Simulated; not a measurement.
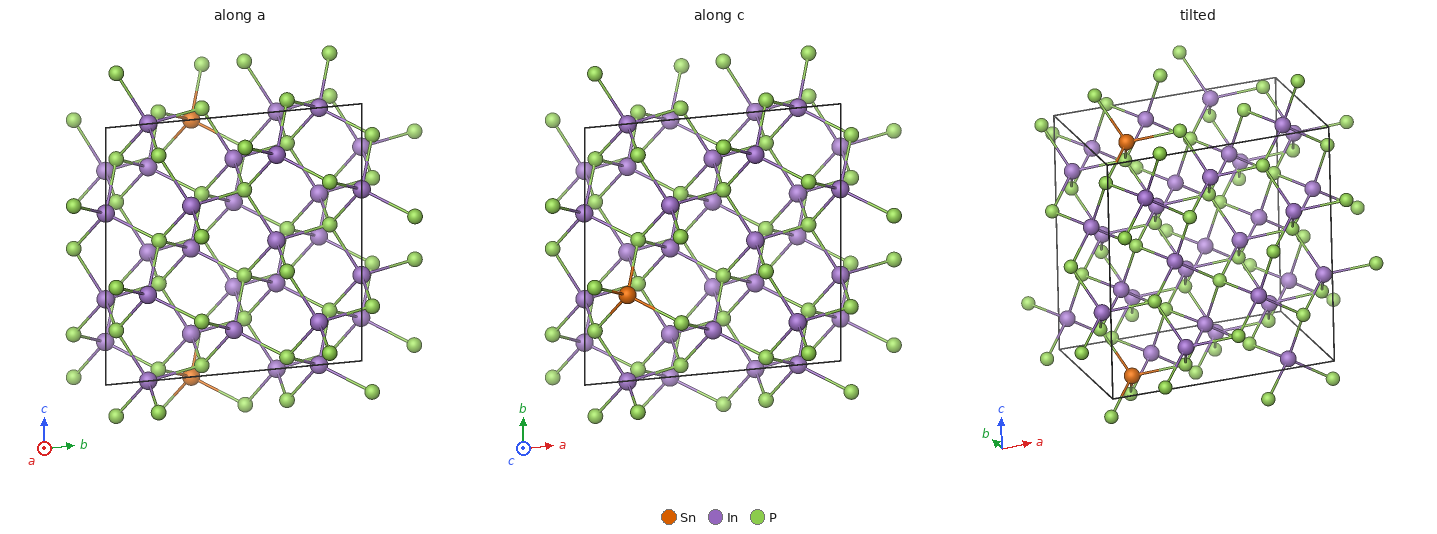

An orthographic ball-and-stick view of the structure, along the a axis, along the c axis and slightly off an axis. The lines enclose the simulation cell; boundary atoms appear with their images. A few atoms beyond the faces are included. Cell: a = 10.884 Å, b = 10.884 Å, c = 10.884 Å, α = 84.04°, β = 84.04°, γ = 84.04°.

Caption:

Formula: In₂₃SnP₂₄. It is rhombohedral (trigonal R), space group R3 (No. 146). Counting shared atoms by their share gives 23 In, 1 Sn, 24 P, or 48 atoms. Each Sn has four P in a tetrahedral arrangement at about 2.6 Å. Each In atom has four P in a tetrahedral arrangement at about 2.6 Å around it. With all contacts inside bonding distance counted, the coordination numbers are P 4. The bonds build a three-dimensional framework.

Origin of the cell: a structure listed in the Materials Project, repeated into a supercell with a point defect put in. The atoms were relaxed in a fixed cell with the program, DFT PBE, scalar-relativistic, plane waves, PAW.

A run of the PBE relaxation behind this (48 atoms in its input) took 6.6 min on 4 threads of Arm Neoverse V1, with a peak memory of 4.5 GiB. The host was shared, so the time is rough. The program was a development build.
